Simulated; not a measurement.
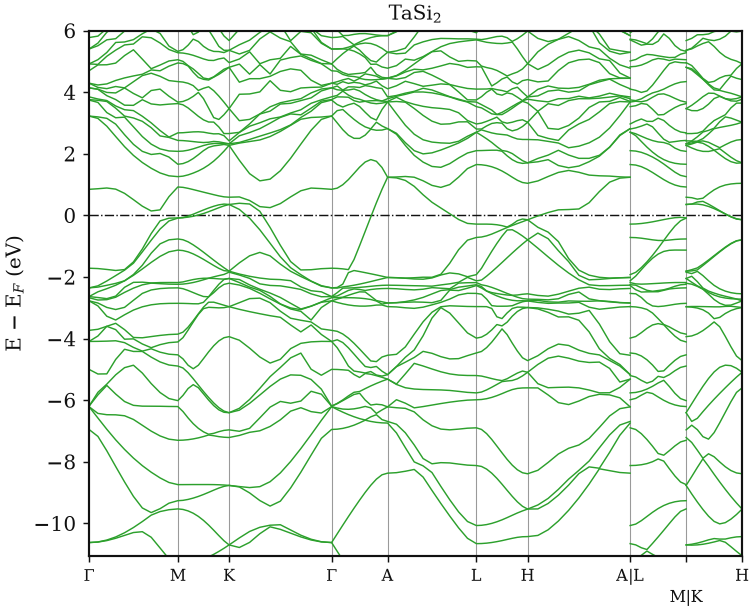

Band structure. Energies are counted from the Fermi level.

Calculation on TaSi$_{2}$, space group P6_422, 9 atoms in the cell; a = 4.784 Å, c = 6.570 Å (hexagonal axes).

Computed with an electronic-structure code: r2SCAN, built-in PAW, no spin polarisation, no spin-orbit coupling, 7×7×4 k mesh, 500 eV cutoff, Fermi-Dirac smearing of 0.05 eV.

Metal, semiconductor or insulator?

A metal: 2 bands cross the Fermi level along this path.

Which levels at K lie nearest to the Fermi level?

At K the nearest levels lie 1.81 eV below and 0.36 eV above the Fermi level.

Spin-orbit coupling is left out, which matters for Ta. The PAW data sets were made with another functional. Bands are joined in order of energy, so crossings between the computed points show as kinks or gaps.

Cost: the r2SCAN band structure behind this (9 atoms in its input) took 66 s of wall time on 4 threads of AMD EPYC (Zen 3), with a peak memory of 0.94 GiB. The host was shared with other jobs. The program was a development build.
